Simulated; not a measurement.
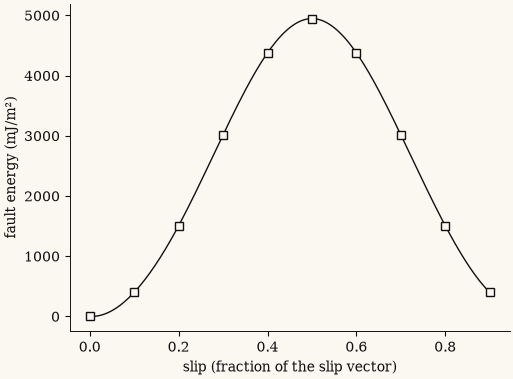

The figure shows the fault energy against slip.

Method: rigid slide of a crystal across a plane by tilting cell vector c, one fault a cell, unrelaxed, by plane-wave density functional theory with PAW datasets, free energies less that of the undisturbed cell; scalar-relativistic. Level: PBE, no spin polarisation.

For which of these solids was it computed?
A. Si₂Mo, I4/mmm (No. 139), 13.6 Å³/atom
B. SiMo₃, Pm-3n (No. 223), 14.8 Å³/atom
C. Rh, Fm-3m (No. 225), 14.0 Å³/atom

A, Si₂Mo: fault energy from 0.0 mJ/m² to 4946.9 mJ/m². The others give: SiMo₃, fault energy from 0.0 mJ/m² to 9962.9 mJ/m²; Rh, fault energy from 0.0 mJ/m² to 1302.8 mJ/m².

For SiMo₃, limits of the calculation: atoms far too close at some points of the scan.

Timing: 15 of the runs behind this (PBE single point; inputs of 6 to 16 atoms) took 11 s to 3 min of wall time each (median 63 s), on 2 threads of virtual AMD Turin (Zen 5). The hosts were shared, so the times are rough. The program was a development build.
